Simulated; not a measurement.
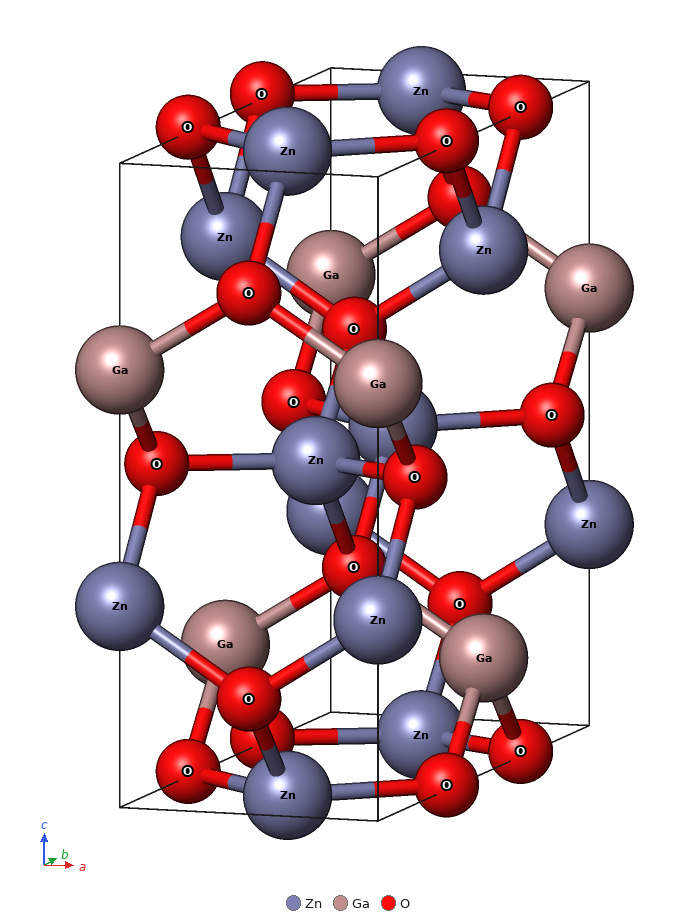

The figure gives a ball-and-stick picture of the atoms, viewed slightly off an axis. The lines enclose the conventional unit cell; boundary atoms appear with their images.

Lattice parameters: a = 3.28 Å, b = 7.88 Å, c = 7.84 Å, α = 90.00°, β = 90.00°, γ = 90.00°.

Contacts drawn as bonds: Ga–O up to 2.43 Å, O–Zn up to 2.44 Å (cut-off distances).

The composition is Zn3GaO4.

Question: State the lattice type.

Answer: Base-centred orthorhombic.

Question: What lies around Zn?

Answer: Each Zn has four O at about 1.9 to 2.1 Å.

Question: What extended units do the bonds make?

Answer: The bonds build a three-dimensional framework.

The structure was taken from a structure listed in the Materials Project, with elements exchanged, so it need not be a known form of the compound. This is the structure after a relaxation with the program, DFT PBEsol, scalar-relativistic, plane waves, PAW.

Run time: the PBEsol cell relaxation behind this (16 atoms in its input) needed 4.8 min of wall time on 2 threads of Intel Xeon 6975P-C (Granite Rapids), with a peak memory of 1.5 GiB. The host was shared, and the program was a development build.
